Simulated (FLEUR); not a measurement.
```cif
data_structure
_symmetry_space_group_name_H-M 'P 1'
_symmetry_Int_Tables_number 1
_cell_length_a 2.9690
_cell_length_b 7.8580
_cell_length_c 2.9320
_cell_angle_alpha 90.000
_cell_angle_beta 90.000
_cell_angle_gamma 90.000
_cell_volume 68.40
loop_
_atom_site_label
_atom_site_type_symbol
_atom_site_fract_x
_atom_site_fract_y
_atom_site_fract_z
_atom_site_occupancy
Cr1 Cr 0.00000 0.85550 0.75000 1
Cr2 Cr 0.50000 0.35550 0.75000 1
Cr3 Cr 0.00000 0.14450 0.25000 1
Cr4 Cr 0.50000 0.64450 0.25000 1
B1 B 0.00000 0.56500 0.75000 1
B2 B 0.50000 0.06500 0.75000 1
B3 B 0.00000 0.43500 0.25000 1
B4 B 0.50000 0.93500 0.25000 1
```

Space group Cmcm; spin-polarised.

Method: Kohn-Sham DFT of a periodic cell, PBEsol, all-electron (FLEUR).

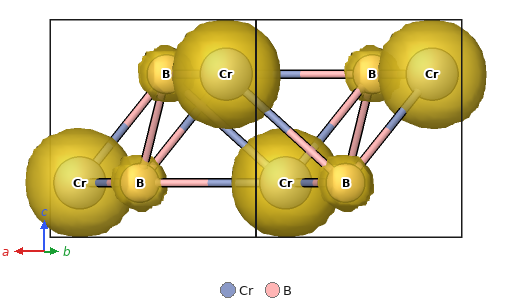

CrB. Isosurface of the total electron density at 1.5 e/Å³ (yellow), seen along [110]. Sticks mark near contacts.

### Which contacts does the surface bridge?

At this value the density breaks into separate islands. It bridges none of the near contacts. It is pinched off along the sampled B–B (1.79 Å), Cr–B (2.18 Å) and Cr–B (2.28 Å) contacts. On the grid the lowest density along these lines, outside the cores, is 0.74 e/Å³ (B–B, 1.79 Å), 0.48 e/Å³ (Cr–B, 2.18 Å) and 0.41 e/Å³ (Cr–B, 2.28 Å).

The PBEsol single point behind this (4 atoms in its input) took 32 min of wall time on one thread of Arm Neoverse V1. Launch command: `inpgen -f crystal.txt -profile fastHighL; fleur_MPI`. The host was shared with other jobs, which can slow a run.
